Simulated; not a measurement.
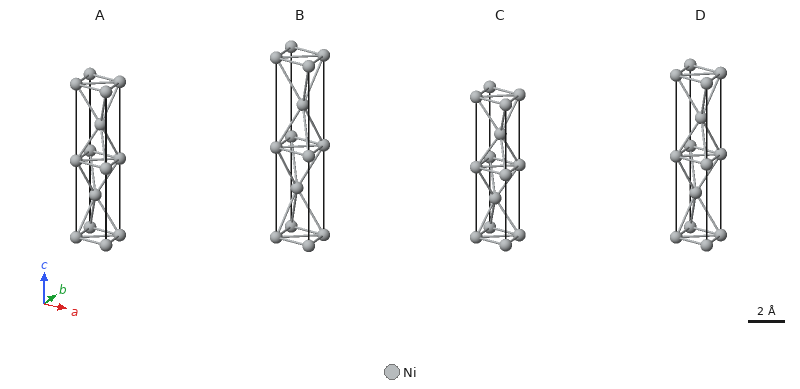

4 geometries from one relaxation of solid Ni (a generated structure, set up in P6_3/mmc) (coarse preliminary run), in shuffled order. Style: ball-and-stick. Shown: the cell of the calculation, slightly off an axis.

Case: Cd → Ni on all its sites, cell and atoms relaxed.

Level of theory: DFT PBE, scalar-relativistic, plane waves, PAW. Set-up: plane-wave cutoff 420 eV; k-point mesh 12 × 12 × 2; occupations gaussian; smearing width 0.1 eV; collinear spin; cell and atoms relaxed; force threshold 0.05 eV/Å; at most 60 steps.

Order the frames from highest to lowest energy.

B, D, A, C. They are steps 0, 2, 3, 8, at +881 meV per atom, +274 meV per atom, +93.8 meV per atom relative to the last. After 7 accepted moves (8 points after the start) the energy has fallen by 881 meV per atom. All forces vanish by symmetry, so only the cell relaxes. Pressure: −27.61 GPa at the start and 0.01 GPa at the end. At 1 point the geometry stayed and the basis and grid were re-selected for the new cell (energy shift of 2.1 meV per atom at most each time). No atom moves by more than 0.005 Å relative to the cell. The drawn cell changes as follows: a = b 2.741 → 2.488 Å (−9.2 %), c 10.433 → 8.154 Å (−21.8 %); the volume changes by −35.6 %. Some distances before and after: Ni–Ni 3.051 → 2.494 Å, Ni–Ni 2.741 → 2.488 Å. The space group stays P6_3/mmc (No. 194). The run took 3.8 min on 1 thread of Intel(R) Xeon(R) Platinum 8259CL CPU @ 2.50GHz (Skylake/Cascade Lake), with other jobs on the host, peak memory 0.57 GiB.
